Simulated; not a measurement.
System: fcc Ni, space group Fm-3m (No. 225), 1 atom in the primitive cell.

```xyz
1
Lattice="0.0000 1.7376 1.7376 1.7376 0.0000 1.7376 1.7376 1.7376 0.0000" Properties=species:S:1:pos:R:3 pbc="T T T"
Ni    0.0000    0.0000    0.0000
```

Level of theory: r2SCAN, all-electron LAPW, collinear spin, ferromagnetic start, no spin-orbit coupling, 13×13×13 k mesh, Fermi-Dirac smearing of 0.05 eV.

Predict the main features of the band structure. The path is Γ–X–W–K–Γ–L–U–W.

A metal: 1 spin-up and 3 spin-down bands cross the Fermi level along this path. Bands cross the Fermi level on Γ–X, X–W, K–Γ, Γ–L and L–U, and not on W–K and U–W. At L the nearest levels lie 0.61 eV below and 0.17 eV above the Fermi level.

The run ends ferromagnetic, with 0.71 μB a cell. Bands are joined in order of energy, so crossings between the computed points show as kinks or gaps.

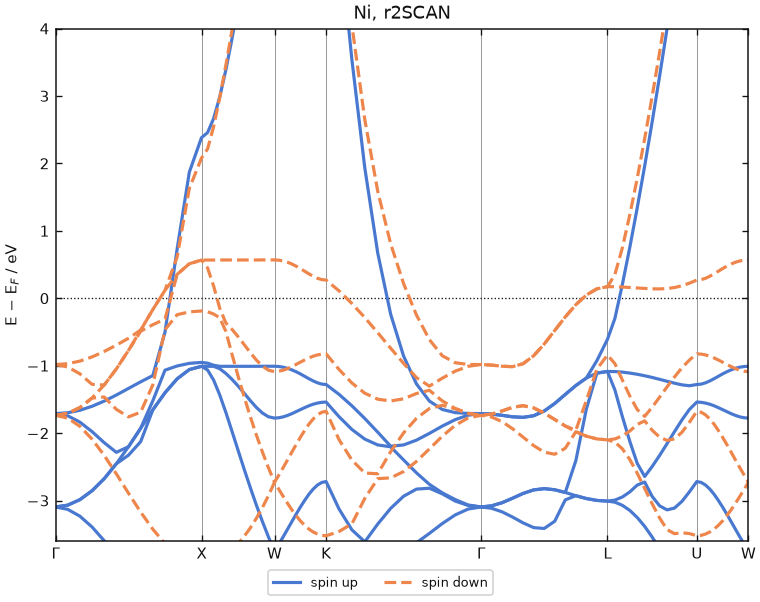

Band structure. Energies are counted from the Fermi level. The path runs straight from each named point to the next.

The r2SCAN band structure behind this took 26 s of wall time on 2 threads of Arm Neoverse V1, with a peak memory of 0.42 GiB. The command was `dft run input.yaml --threads 2 --pin off --max-ram 6144MiB --backend cpu --events-out ev --progress --plain --runs-dir out`. The host was shared, so the time is rough. The program was a development build.
